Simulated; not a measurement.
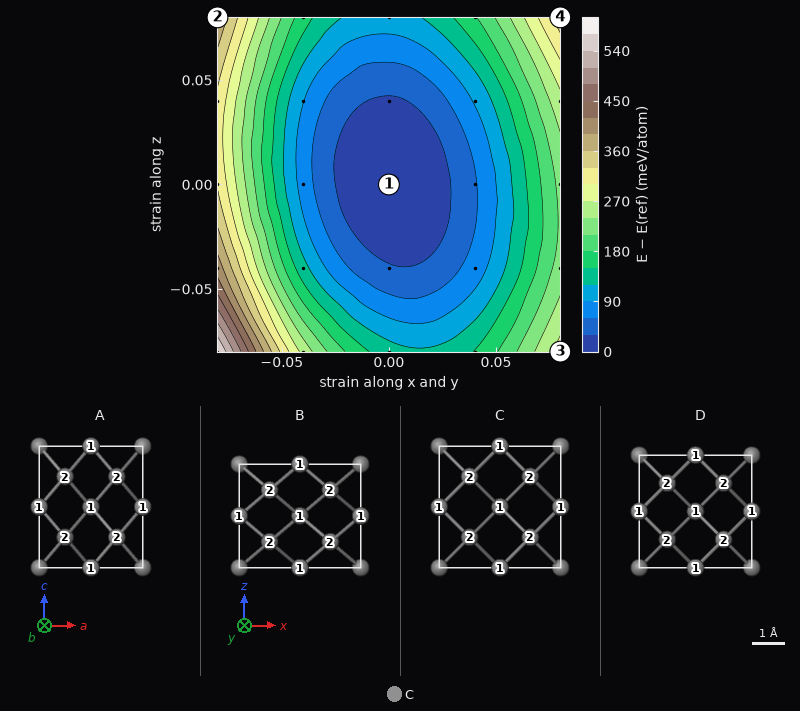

Energy scan for crystalline C (Fd-3m), in which the cell is strained equally along x and y and separately along z, with the atoms kept at their fractional coordinates. x, y and z are the Cartesian axes of the input. The map is interpolated between the computed points (dots). The frames are shuffled; each belongs to one numbered point. A ball-and-stick model of the conventional cell (4 times the calculation's cell), seen along the b axis. Lengths and directions refer to the drawn axes.

Level of theory: DFT PBE, scalar-relativistic, plane waves, PAW. Settings: plane-wave cutoff 420 eV; k-point mesh 12 × 12 × 12; occupations gaussian; smearing width 0.05 eV; no spin polarisation. Energies (free energies at the smearing named) are counted from the cell as listed in its source, which wasn't relaxed.

Which frame belongs to which numbered point?

Answer. Point 1 is frame D, at (0.000, 0.000) and 0 meV/atom; 2 is frame A, at (−0.080, 0.080) and 385 meV/atom; 3 is frame B, at (0.080, −0.080) and 282 meV/atom; 4 is frame C, at (0.080, 0.080) and 346 meV/atom. In pairs of (strain along x and y; strain along z): the lowest computed point lies at (0.000, 0.000) (0 meV/atom), the highest at (−0.080, −0.080) (572 meV/atom). The valley is tilted: raising the in-plane strain is made harder by raising the strain along z. Over the ranges scanned the energy rises more along the first axis, the in-plane strain. The pressure runs from −63.8 GPa at (0.080, 0.080) to 174.2 GPa at (−0.080, −0.080).

Run times: 25 of the runs behind this (PBE single point; inputs of 2 atoms) took 0.65 to 1.8 s of wall time each (median 1.4 s), on one thread of Arm Neoverse V1 or Intel Xeon Platinum 8488C (Sapphire Rapids). Launch command: `dft run input.yaml --threads 1 --pin off --max-ram 2560MiB --backend cpu --events-out ev --progress --plain --runs-dir out`. The hosts were shared, and the program was a development build.
